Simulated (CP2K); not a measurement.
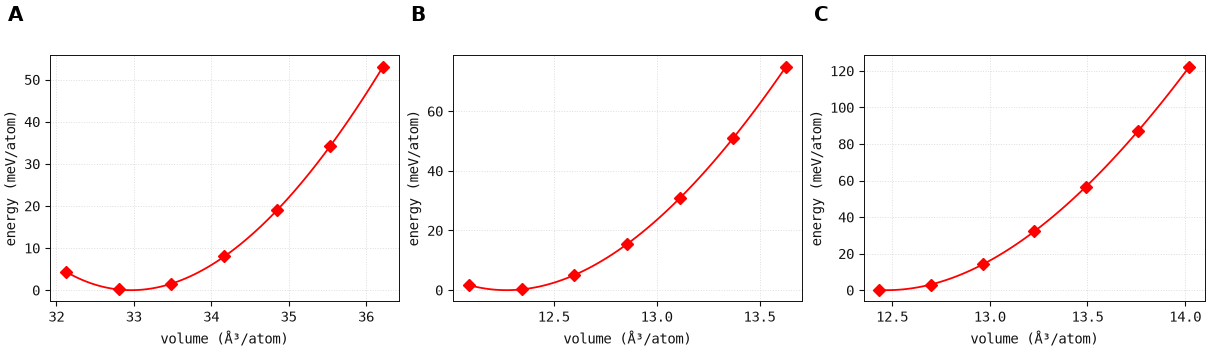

Each panel shows the energy against volume for one of these solids: BaTiO₃, Pm-3m (No. 221); LaSb, Fm-3m (No. 225); ZrC, Fm-3m (No. 225).

Method: DFT in Gaussian orbitals with a plane-wave density, no spin polarisation; energies at scaled volumes of the given cell, shape and fractions fixed, counted from the fit's minimum, third-order Birch-Murnaghan fit (CP2K 2026.2). Level: LDA.

### Match the panels to the solids.

A is LaSb (energy from 0.16 meV/atom to 53.09 meV/atom, V0 32.97 Å³/atom, B0 62.1 GPa); B is BaTiO₃ (energy from 0.25 meV/atom to 74.97 meV/atom, V0 12.27 Å³/atom, B0 193 GPa); C is ZrC (energy from 0 meV/atom to 122 meV/atom, V0 12.47 Å³/atom, B0 249 GPa).

For ZrC, limits of the calculation: the fit and the printed pressures don't fully agree, or the minimum lies near the end of the range.

Run times: 3 timed runs behind this (LDA equation of state; inputs of 2 to 5 atoms) took 7.5 to 16 min of wall time each, on 1 to 4 threads of various AMD EPYC, Arm Neoverse and Intel Xeon processors. The hosts were shared with other jobs, which can slow a run.
